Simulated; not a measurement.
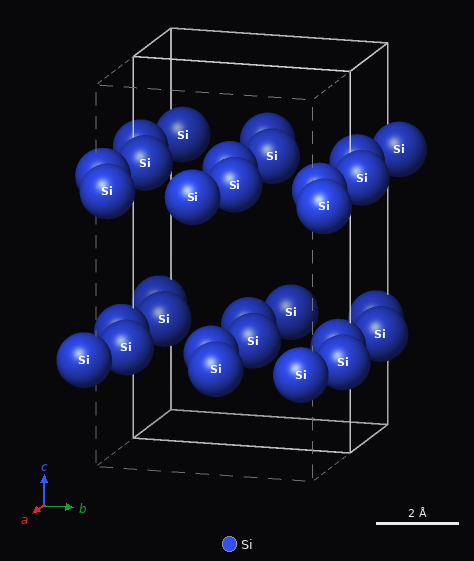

Spheres-only representation of a periodic structure, projected slightly off an axis. The structure is repeated 2×1×1 times; solid lines mark one conventional unit cell.

Si, space group Cmme (No. 67), a = 3.19 Å, b = 5.55 Å, c = 9.61 Å, α = 90.00°, β = 90.00°, γ = 90.00°.

Method used: DFT PBEsol, scalar-relativistic, plane waves, PAW. It ran with plane waves up to 420 eV, k-points about 0.14 Å⁻¹ apart, Gaussian smearing of 0.1 eV, no spin polarisation.

### Predict the gap.

No gap: in this calculation bands cross the Fermi level.

### Would the cell expand or shrink if it could?

The computed pressure is 96.4 GPa (compressed: it would expand). The stress isn't hydrostatic: its largest component is 232.8 GPa in size.

Provenance: a structure listed in the Materials Project, with elements exchanged, so it need not be a known form of the compound. The cell was then strained or its atoms displaced on purpose. It was run through an electronic-structure code as a DFT input.

At this level of theory the cell isn't at rest (compressed, at 96 GPa and forces up to 12.4 eV/Å), so its distances can differ from those at equilibrium, the more so the softer the solid.

Run time: the PBEsol single point behind this (4 atoms in its input) needed 36 s of wall time on one thread (processor not recorded). The program was a development build.
